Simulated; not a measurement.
**Band-structure calculation of ZrSe₃ (part 2 of 2)**

The same run, continued: ZrSe₃ (8 atoms in the cell); DFT PBEsol, spin-orbit coupling, plane waves, PAW; cutoff 420 eV, 8×10×4 k-mesh, Gaussian smearing of 0.1 eV. The structure derives from an entry of the Crystallography Open Database.

Geometry of the input (Å; fractional positions):
```
5.3380  0.0000  0.0187
0.0000  3.7134  0.0000
-1.1799  0.0000  9.4077
Zr 0.2839  0.2500  0.6578
Zr 0.7161  0.7500  0.3422
Se 0.7621  0.2500  0.5551
Se 0.2379  0.7500  0.4449
Se 0.4538  0.2500  0.1745
Se 0.5462  0.7500  0.8255
Se 0.8999  0.2500  0.1702
Se 0.1001  0.7500  0.8298
```

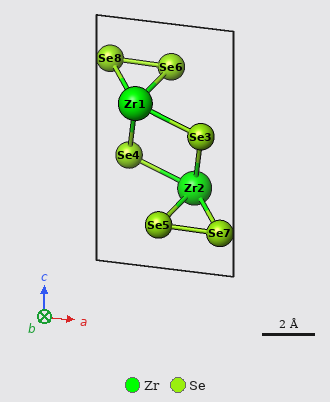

The input geometry (ball-and-stick view of the cell of the calculation, along the b axis; atoms are numbered from 1 in the order of the input). An atom can appear more than once, as a periodic image.

### Output, continued
```
  k-point 1: bands = ["-39.1587", "-39.1587", "-39.1582", "-39.1582", "-38.5985", "-38.5985", "-38.5985", "-38.5985", "-38.5734", "-38.5734", "-38.5734", "-38.5734", "-38.4216", "-38.4216", "-38.4216", "-38.4216", "-38.4064", "-38.4064", "-38.4063", "-38.4063", "-37.7783", "-37.7783", "-37.7770", "-37.7770", "-37.7708", "-37.7708", "-37.7704", "-37.7704", "-37.7216", "-37.7216", "-37.7215", "-37.7215", "-37.6826", "-37.6826", "-37.6826", "-37.6826", "-37.6294", "-37.6294", "-37.6294", "-37.6294", "-37.6068", "-37.6068", "-37.6068", "-37.6068", "-37.4819", "-37.4819", "-37.4818", "-37.4818", "-37.4667", "-37.4667", "-37.4666", "-37.4666", "-36.8858", "-36.8858", "-36.8849", "-36.8849", "-36.8802", "-36.8802", "-36.8788", "-36.8788", "-36.8755", "-36.8755", "-36.8753", "-36.8753", "-18.4463", "-18.4463", "-18.4310", "-18.4310", "-16.7384", "-16.7384", "-16.7133", "-16.7133", "-16.6384", "-16.6384", "-16.6228", "-16.6228", "-5.0875", "-5.0875", "-4.8411", "-4.8411", "-3.2258", "-3.2258", "-2.1799", "-2.1799", "-1.3442", "-1.3442", "-1.3011", "-1.3011", "3.6061", "3.6061", "3.9176", "3.9176", "4.5844", "4.5844", "5.1304", "5.1304", "5.9870", "5.9870", "6.6875", "6.6875", "6.8374", "6.8374", "7.1439", "7.1439", "7.8173", "7.8173", "8.5130", "8.5130", "8.6785", "8.6785", "8.9201", "8.9201", "9.1261", "9.1261", "9.1780", "9.1780", "9.5283", "9.5283", "9.8709", "9.8709", "10.2587", "10.2587", "10.9251", "10.9251", "12.5550", "12.5550", "12.6441", "12.6441", "12.8921", "12.8921", "13.0719", "13.0719", "13.0894", "13.0894", "13.3719", "13.3719", "13.4132", "13.4132", "14.1524", "14.1524", "14.3920", "14.3920", "14.6325", "14.6325"]
  k-point 2: bands = ["-39.1587", "-39.1587", "-39.1582", "-39.1582", "-38.5985", "-38.5985", "-38.5985", "-38.5985", "-38.5734", "-38.5734", "-38.5734", "-38.5734", "-38.4216", "-38.4216", "-38.4216", "-38.4216", "-38.4064", "-38.4064", "-38.4063", "-38.4063", "-37.7783", "-37.7783", "-37.7770", "-37.7770", "-37.7708", "-37.7708", "-37.7704", "-37.7704", "-37.7216", "-37.7216", "-37.7215", "-37.7215", "-37.6826", "-37.6826", "-37.6826", "-37.6826", "-37.6294", "-37.6294", "-37.6294", "-37.6294", "-37.6068", "-37.6068", "-37.6068", "-37.6068", "-37.4819", "-37.4819", "-37.4818", "-37.4818", "-37.4667", "-37.4667", "-37.4666", "-37.4666", "-36.8858", "-36.8858", "-36.8849", "-36.8849", "-36.8802", "-36.8802", "-36.8788", "-36.8788", "-36.8755", "-36.8755", "-36.8753", "-36.8753", "-18.4463", "-18.4463", "-18.4310", "-18.4310", "-16.7383", "-16.7383", "-16.7133", "-16.7133", "-16.6384", "-16.6384", "-16.6228", "-16.6228", "-5.0035", "-5.0035", "-4.9401", "-4.9401", "-3.2048", "-3.2048", "-2.1802", "-2.1802", "-1.3450", "-1.3450", "-1.3005", "-1.3005", "3.6358", "3.6358", "3.8927", "3.8927", "4.3797", "4.3797", "5.1309", "5.1309", "6.4333", "6.4333", "6.6804", "6.6804", "6.8404", "6.8404", "7.1917", "7.1917", "7.8596", "7.8596", "8.1579", "8.1579", "8.6023", "8.6023", "8.9400", "8.9400", "9.1620", "9.1620", "9.1639", "9.1639", "9.4922", "9.4922", "9.8265", "9.8265", "10.1970", "10.1970", "10.9938", "10.9938", "12.5363", "12.5363", "12.6642", "12.6642", "12.9117", "12.9117", "13.0364", "13.0364", "13.0750", "13.0750", "13.3518", "13.3518", "13.4245", "13.4245", "14.3163", "14.3163", "14.5436", "14.5436", "14.7779", "14.7779"]
  k-point 107: bands = ["-39.1519", "-39.1519", "-39.1519", "-39.1519", "-38.5966", "-38.5966", "-38.5966", "-38.5966", "-38.5750", "-38.5750", "-38.5750", "-38.5750", "-38.4208", "-38.4208", "-38.4208", "-38.4208", "-38.4055", "-38.4055", "-38.4055", "-38.4055", "-37.7779", "-37.7779", "-37.7779", "-37.7779", "-37.7700", "-37.7700", "-37.7700", "-37.7700", "-37.7185", "-37.7185", "-37.7185", "-37.7185", "-37.6861", "-37.6861", "-37.6861", "-37.6861", "-37.6284", "-37.6284", "-37.6284", "-37.6284", "-37.6076", "-37.6076", "-37.6076", "-37.6076", "-37.4810", "-37.4810", "-37.4810", "-37.4810", "-37.4661", "-37.4661", "-37.4661", "-37.4661", "-36.8856", "-36.8856", "-36.8856", "-36.8856", "-36.8793", "-36.8793", "-36.8793", "-36.8793", "-36.8748", "-36.8748", "-36.8748", "-36.8748", "-18.4770", "-18.4770", "-18.4770", "-18.4770", "-16.7992", "-16.7992", "-16.7992", "-16.7992", "-16.6432", "-16.6432", "-16.6432", "-16.6432", "-4.1752", "-4.1752", "-4.1752", "-4.1752", "-2.3770", "-2.3770", "-2.3770", "-2.3770", "-2.1860", "-2.1860", "-2.1860", "-2.1860", "4.5419", "4.5419", "4.5419", "4.5419", "5.8659", "5.8659", "5.8659", "5.8659", "6.0283", "6.0283", "6.0283", "6.0283", "6.8622", "6.8622", "6.8622", "6.8622", "7.1857", "7.1857", "7.1857", "7.1857", "7.5230", "7.5230", "7.5230", "7.5230", "8.0850", "8.0850", "8.0850", "8.0850", "8.2697", "8.2697", "8.2697", "8.2697", "10.0232", "10.0232", "10.0232", "10.0232", "12.3157", "12.3157", "12.3157", "12.3157", "12.6672", "12.6672", "12.6672", "12.6672", "13.1674", "13.1674", "13.1674", "13.1674", "13.8287", "13.8287", "13.8287", "13.8287", "14.5667", "14.5667", "14.5667", "14.5667"]
--- Löwdin populations: 8 sites ---
  site symbol       q [e]
     0     Zr     11.4021
     1     Zr     11.4021
     2     Se     16.2878
     3     Se     16.2878
     4     Se     16.0658
     5     Se     16.0658
     6     Se     16.0704
     7     Se     16.0704
  spilling = 0.002898 (of n_electrons = 120.000000)
```

### File populations.tsv
```
# site	symbol	l	j	q
# orbitals = lowdin
# n_electrons = 120.000000
# spilling = 0.002898
0	Zr	0_4S	0.5	1.973065
0	Zr	0_5S	0.5	0.516148
0	Zr	1_4P	0.5	1.998341
0	Zr	1_4P	1.5	3.996064
0	Zr	2_4D	1.5	1.201287
0	Zr	2_4D	2.5	1.717222
1	Zr	0_4S	0.5	1.973065
1	Zr	0_5S	0.5	0.516148
1	Zr	1_4P	0.5	1.998341
1	Zr	1_4P	1.5	3.996064
1	Zr	2_4D	1.5	1.201287
1	Zr	2_4D	2.5	1.717222
2	Se	0_4S	0.5	1.763266
2	Se	1_4P	0.5	1.539383
2	Se	1_4P	1.5	2.985329
2	Se	2_3D	1.5	3.999914
2	Se	2_3D	2.5	5.999898
3	Se	0_4S	0.5	1.763266
3	Se	1_4P	0.5	1.539383
3	Se	1_4P	1.5	2.985329
3	Se	2_3D	1.5	3.999914
3	Se	2_3D	2.5	5.999898
4	Se	0_4S	0.5	1.847471
4	Se	1_4P	0.5	1.447325
4	Se	1_4P	1.5	2.771226
4	Se	2_3D	1.5	3.999889
4	Se	2_3D	2.5	5.999865
5	Se	0_4S	0.5	1.847471
5	Se	1_4P	0.5	1.447325
5	Se	1_4P	1.5	2.771226
5	Se	2_3D	1.5	3.999889
5	Se	2_3D	2.5	5.999865
6	Se	0_4S	0.5	1.851171
6	Se	1_4P	0.5	1.448205
6	Se	1_4P	1.5	2.771297
6	Se	2_3D	1.5	3.999879
6	Se	2_3D	2.5	5.999848
7	Se	0_4S	0.5	1.851171
7	Se	1_4P	0.5	1.448205
7	Se	1_4P	1.5	2.771297
7	Se	2_3D	1.5	3.999879
7	Se	2_3D	2.5	5.999848
```

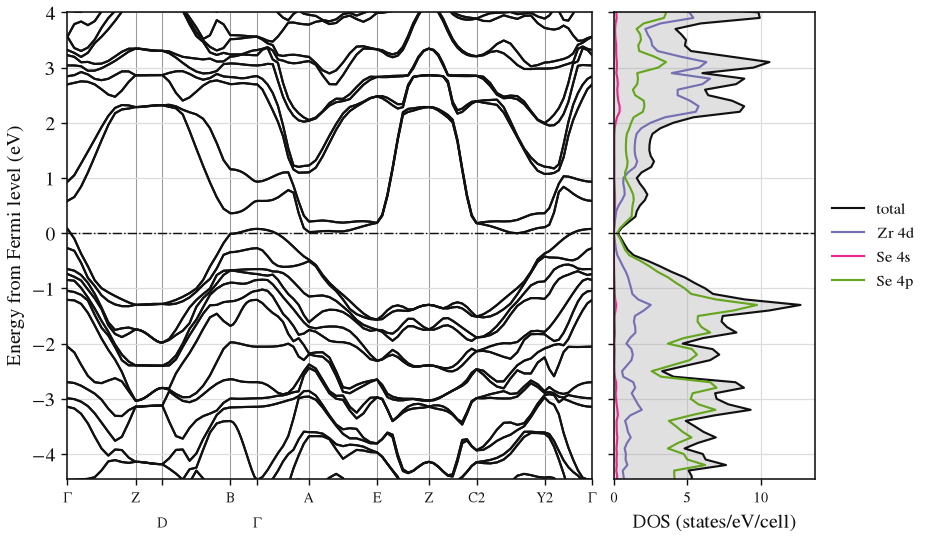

Band structure along Γ–Z–D–B–Γ–A–E–Z–C2–Y2–Γ and density of states (projected on Löwdin-orthogonalised atomic shells), with energies from the Fermi level. Bands cross the Fermi level: a metal at this level of theory.

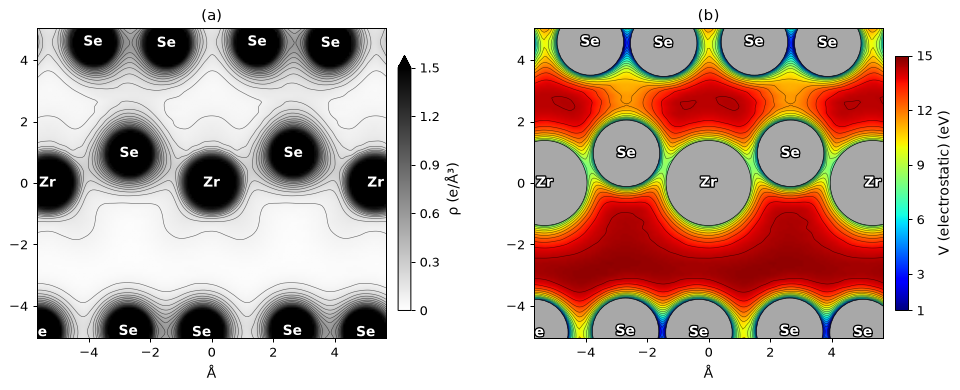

(a) valence pseudo-density; (b) electrostatic potential energy of an electron on the (010) plane of the conventional cell. Grey discs, where drawn, cover atomic cores. The section cuts through Zr and Se sites. Se–Se (2.39 Å): ρ at the midpoint is about 0.6 e/Å³. Zr–Se (2.84 Å): ρ is about 0.3 e/Å³ halfway. Away from the nuclei the density in this plane falls to 0.01 e/Å³ at its lowest. Outside the cores the potential energy rises away from the atoms and is highest about 2.3 Å from the nearest atoms; outside the discs it spans about 14 eV, and its zero is arbitrary. The plotted fields are those of the smooth pseudo-waves, so they aren't physical inside the PAW spheres.

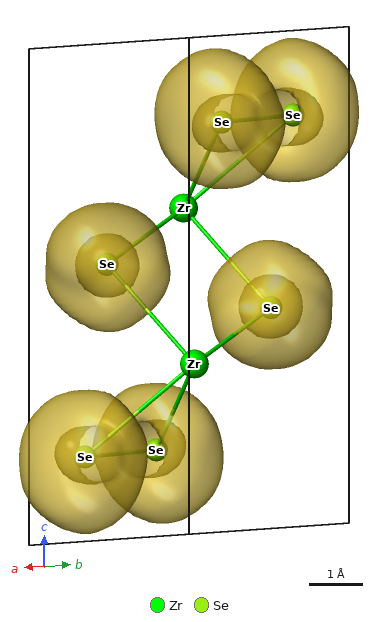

Isosurface of the ELF at 0.7 (yellow), seen along [110]. Core shells and regions of very low density are left out. Sticks mark near contacts. The outline is the cell set on symmetry axes. Values along some short contacts: Se–Se (2.39 Å): the ELF peaks at about 0.60 between the atoms. Zr–Se (2.72 Å): the ELF is about 0.45 at the midpoint; no shared pair; the contact is polar.

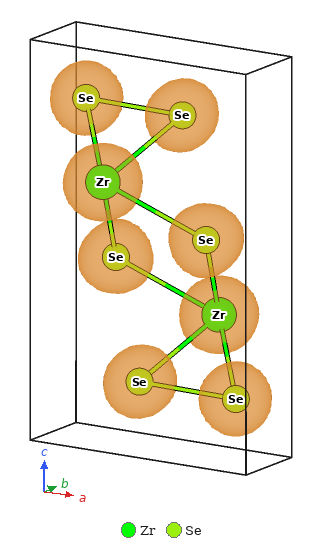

Isosurface of the valence pseudo-density at 0.8 e/Å³ (orange), seen slightly off an axis. Sticks mark near contacts. The outline is the cell set on symmetry axes. At this value the density breaks into separate islands; it holds about 70 % of the electrons treated as valence (semicore included). It is pinched off along the Se–Se (2.39 Å), Zr–Se (2.72 Å) and Zr–Se (2.84 Å) contacts. On the grid the lowest density along these lines, outside the cores, is 0.6 e/Å³ (Se–Se, 2.39 Å), 0.36 e/Å³ (Zr–Se, 2.72 Å) and 0.28 e/Å³ (Zr–Se, 2.84 Å).

### Summary

| quantity | value |
| --- | --- |
| outcome | converged |
| space group (tolerance 0.01 Å) | P2₁/m (11) |
| electrons treated | 120 |
| free energy | −40813.8618 eV |
| Fermi energy | 9.836 eV |
| gap on the k-point mesh | none (metallic) |
| net moment of the cell | 0.00 μB |
| integrated absolute moment | 0.00 μB |
| pressure | 0.01 GPa |
| largest force (length of the vector) | 0.033 eV/Å |
| wall time | 5.3 min (CPU time 42 min) |
| peak memory | 6.2 GiB |

Hardware used: 8 threads of Arm Neoverse V1. The host was shared with other jobs. The program was a development build.
